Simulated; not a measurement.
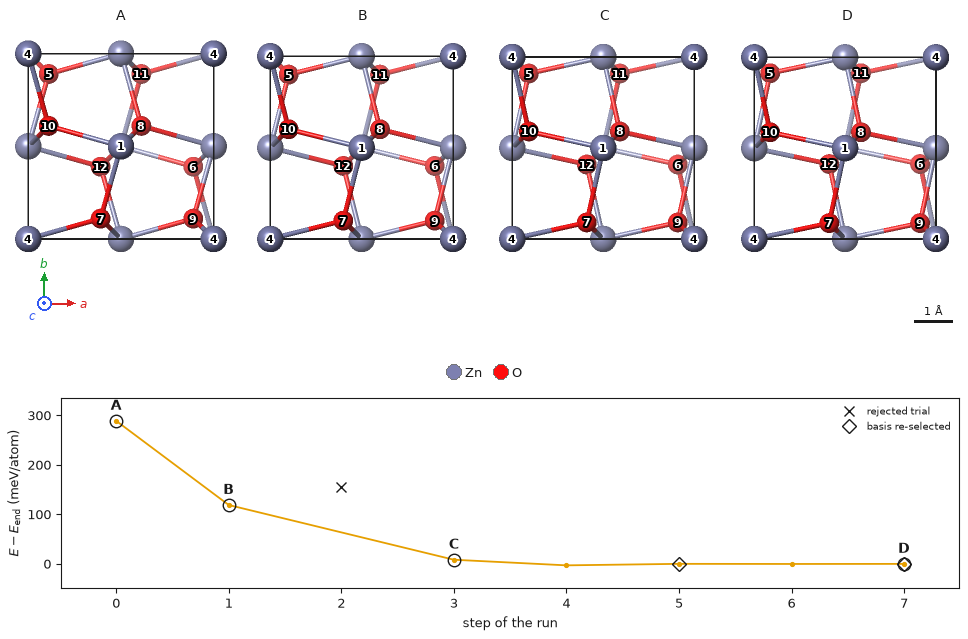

Frames of a relaxation of solid ZnO₂ (a generated structure, set up in Pa-3) (coarse preliminary run), marked on the history of the run. The picture is a ball-and-stick view of the cell of the calculation, seen along the c axis.

Case: Se → O on all its sites, cell and atoms relaxed.

The calculation used DFT PBEsol, scalar-relativistic, plane waves, PAW.

The input:
```yaml
crystal:
  lattice:
    - [4.9716640499, 0.0, 0.0]
    - [0.0, 4.9716640499, 0.0]
    - [0.0, 0.0, 4.9716640499]
  atoms:
    - { symbol: Zn, position: [0.5, 0.5, 0.0] }
    - { symbol: Zn, position: [0.5, 0.0, 0.5] }
    - { symbol: Zn, position: [0.0, 0.5, 0.5] }
    - { symbol: Zn, position: [0.0, 0.0, 0.0] }
    - { symbol: O, position: [0.1099629532, 0.8900370468, 0.3900370468] }
    - { symbol: O, position: [0.8900370468, 0.3900370468, 0.1099629532] }
    - { symbol: O, position: [0.3900370468, 0.1099629532, 0.8900370468] }
    - { symbol: O, position: [0.6099629532, 0.6099629532, 0.6099629532] }
    - { symbol: O, position: [0.8900370468, 0.1099629532, 0.6099629532] }
    - { symbol: O, position: [0.1099629532, 0.6099629532, 0.8900370468] }
    - { symbol: O, position: [0.6099629532, 0.8900370468, 0.1099629532] }
    - { symbol: O, position: [0.3900370468, 0.3900370468, 0.3900370468] }
basis:
  ecutwfc: 420
kpoints:
  mp_grid: { grid: [4, 4, 4] }
hamiltonian:
  xc: pbesol
scf:
  occupations: { method: gaussian, width: 0.1 }
output:
  forces: true
  stress: true
  eigenvalues: true
relax:
  adjacent_minimum: "off"
  f_tol: 0.05
  max_steps: 60
  cell: { stress_tol: 0.5 }
```

Launched with:
```bash
dft run input.yaml --threads 2 --pin off --max-ram 5120MiB --backend cpu --events-out ev --progress --plain --runs-dir out
```

Describe the path.

After 4 accepted moves (7 points after the start) the energy has fallen by 289 meV per atom. The largest force component goes from 1.5 to 0.0068 eV/Å. Pressure: −11.52 GPa at the start and −0.26 GPa at the end. The line search rejected the trial step at point 2 of the run, counted from 0. The SCF was repeated twice at an unchanged geometry on a basis and grid sized afresh for the cell, which shifted the energy by 3.0 meV per atom at most. The largest moves relative to the cell, 0.19 Å, are those of 8 atoms (O5, O6, O7, O8 and others). O8 goes along [−1 −1 −1]. Zn stays in place. The volume changes by −5.9 %, with a = b = c 4.972 → 4.872 Å (−2.0 %). Among the contacts that change: O5–O9 1.894 → 1.476 Å, Zn1–O10 2.088 → 2.098 Å. Among the angles between lasting bonds that change: Zn2–O5–Zn3 114.7° → 110.4°. The space group stays Pa-3 (No. 205). The run took 22 s on 2 threads of Arm Neoverse V2, with other jobs on the host, peak memory 0.45 GiB. From step 0 to 1: O atoms move most (0.08 Å), volume −4.2 %, energy −170 meV per atom. From step 1 to 3: O atoms move most (0.08 Å), volume −1.3 %, energy −111 meV per atom. From step 3 to 7: O atoms move most (0.03 Å), volume −0.6 %, energy −8.4 meV per atom.
